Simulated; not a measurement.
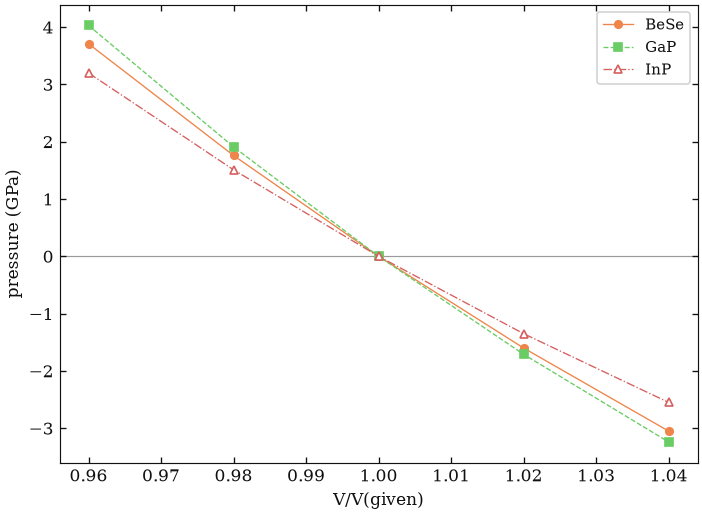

The picture above shows the pressure against V/V(given), with one curve for each compound, for BeSe, GaP and InP (all in space group F-43m (No. 216)).

Calculation: plane-wave density functional theory, PAW datasets, Gaussian smearing 0.05 eV: equation of state, the given zero-pressure cell scaled in volume with shape and atoms relaxed (as far as symmetry leaves them free). Level: LDA, no spin polarisation.

- exact exchange fraction: 0
- fraction rule: fixed
- exchange screening: 0 1/Å
- wave cutoff: 420 eV
- k mesh: 8×8×8

V(given) differs: BeSe 16.40 Å³/atom, GaP 19.59 Å³/atom, InP 24.73 Å³/atom.

### For BeSe: how does the pressure vary with V/V(given)?

It falls from 3.71 GPa at V/V(given) 0.96 to −3.05 GPa at 1.04, and changes sign near 1.00.

### For GaP: what does the pressure do across the range?

It falls from 4.03 GPa at V/V(given) 0.96 to −3.24 GPa at 1.04, and changes sign near 1.00.

Limits of the calculation: no spin-orbit coupling, which matters for these elements (InP).

The computed values:

BeSe:
| V/V(given) | pressure (GPa) |
| --- | --- |
| 0.96 | 3.71 |
| 0.98 | 1.76 |
| 1.00 | 0.00 |
| 1.02 | −1.60 |
| 1.04 | −3.05 |

GaP:
| V/V(given) | pressure (GPa) |
| --- | --- |
| 0.96 | 4.03 |
| 0.98 | 1.91 |
| 1.00 | 0.00 |
| 1.02 | −1.71 |
| 1.04 | −3.24 |

InP:
| V/V(given) | pressure (GPa) |
| --- | --- |
| 0.96 | 3.20 |
| 0.98 | 1.51 |
| 1.00 | 0.00 |
| 1.02 | −1.35 |
| 1.04 | −2.55 |

Timing: 15 of the runs behind this (LDA single point; inputs of 2 atoms) needed 0.47 to 0.72 s of wall time each (median 0.61 s), on 4 threads of Arm Neoverse V1 or Arm Neoverse V2. Launch command: `dft run input.yaml --threads 4 --pin off --max-ram 8192MiB --backend cpu --events-out ev --progress --plain --runs-dir out`. The hosts were shared with other jobs. The program was a development build.
